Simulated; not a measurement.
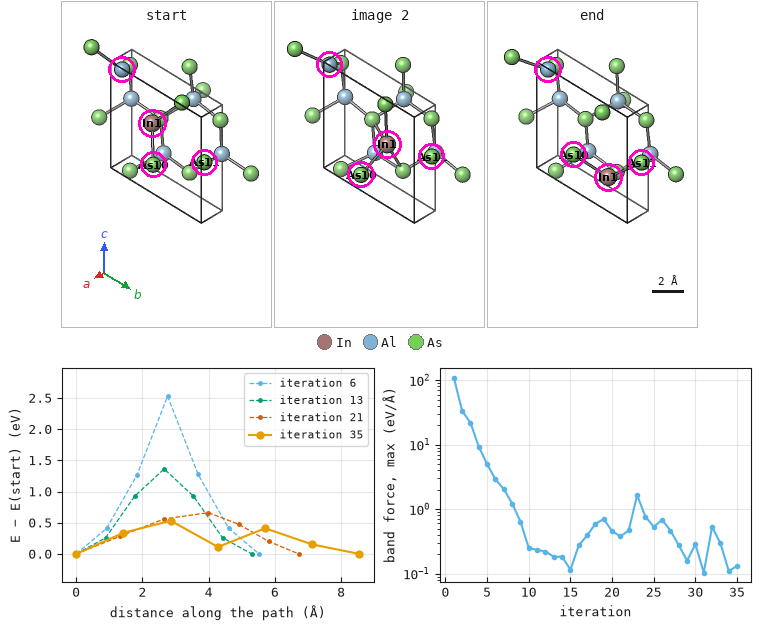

A nudged-elastic-band calculation for a defect cell of composition Al₄InAs₆ (11 atoms in the cell). Images are numbered from 0 (start) to 6 (end). The plot follows the band through its iterations. Style: ball-and-stick. Shown: the simulation cell (origin moved), slightly off an axis. The atoms that move most are ringed. Bonds to atoms that aren't drawn are left out.

Computed with DFT PBE, scalar-relativistic, plane waves, PAW.

Input
```yaml
crystal:
  lattice:
    - [0.0, 0.0, -6.6411715163]
    - [6.0624807896, 3.5001749158, 0.0]
    - [0.0, -7.0003498317, 0.0]
  atoms:
    - { symbol: In, position: [1.0050119148, 0.3333333333, 0.3333333333] }
    - { symbol: Al, position: [1.0000977382, 1.0, 0.6666666667] }
    - { symbol: Al, position: [0.4976170252, 0.672511176, 0.6806746456] }
    - { symbol: Al, position: [0.4976170252, 0.3414968029, 0.9941554906] }
    - { symbol: Al, position: [0.4976170252, 0.9859920211, 0.3251698638] }
    - { symbol: As, position: [0.5985233508, 0.3333333333, 0.3333333333] }
    - { symbol: As, position: [0.6259313812, 1.0, 0.6666666667] }
    - { symbol: As, position: [0.6526419008, 0.6666666667, 0.0], spin: 0.24 }
    - { symbol: As, position: [0.1232125863, 0.6905633641, 0.7295258894] }
    - { symbol: As, position: [0.1232125863, 0.3722958586, 0.9761033026] }
    - { symbol: As, position: [0.1232125863, 0.9371407773, 0.294370808] }
basis:
  ecutwfc: 420
  xc_grid: 2
kpoints:
  mp_grid: { grid: [2, 3, 3], shift: [0.5, 0.0, 0.0] }
hamiltonian:
  xc: pbe
scf:
  occupations: { method: gaussian, width: 0.02 }
output:
  forces: true
magnetization:
  spin_polarized: true
neb:
  images: 5
  f_tol: 0.05
  max_iterations: 70
  order_check: false
  final_atoms:
    - { symbol: In, position: [1.0050118844, 0.6666666667, 0.0] }
    - { symbol: Al, position: [1.0000978402, 1.0, 0.6666666667] }
    - { symbol: Al, position: [0.4976170745, 0.6585033164, 0.6526588274] }
    - { symbol: Al, position: [0.4976170745, 0.3274888443, 1.0081633503] }
    - { symbol: Al, position: [0.4976170745, 1.0140078393, 0.3391778223] }
    - { symbol: As, position: [0.6526415761, 0.3333333333, 0.3333333333] }
    - { symbol: As, position: [0.6259315839, 1.0, 0.6666666667] }
    - { symbol: As, position: [0.5985234446, 0.6666666667, 0.0] }
    - { symbol: As, position: [0.1232125225, 0.6277039453, 0.6038073745] }
    - { symbol: As, position: [0.1232125225, 0.3094367625, 1.0389627214] }
    - { symbol: As, position: [0.1232125225, 1.0628592922, 0.3572299041] }
```

Launched with:
```bash
dft run input.yaml --threads 4 --pin off --max-ram 8192MiB --backend cpu --events-out ev --progress --plain --runs-dir out
```

Judge this run.

Answer. The result isn't final. The run hit its time limit after 35 iterations, unconverged. The largest component of the band force went from 110 to 0.13 eV/Å. The barrier read from it is provisional, though the highest image hardly moved in the last two iterations. The first iteration put the highest image at 40.71 eV. The two ends have the same energy, and the highest point, image 2, lies 0.53 eV above the start. The profile has 2 maxima (images 2, 4) with a dip at image 3 (+0.11 eV), which on an unconverged band is provisional.

Limits of the set-up: the periodic images lie only 6.6 Å apart, so the values are limited by the cell's size.

Time and hardware: a run of the PBE path search behind this (11 atoms in its input) was stopped at its time limit after 79 min of wall time on 4 threads of Arm Neoverse V1, with a peak memory of 3 GiB. The host was shared with other jobs. The program was a development build.
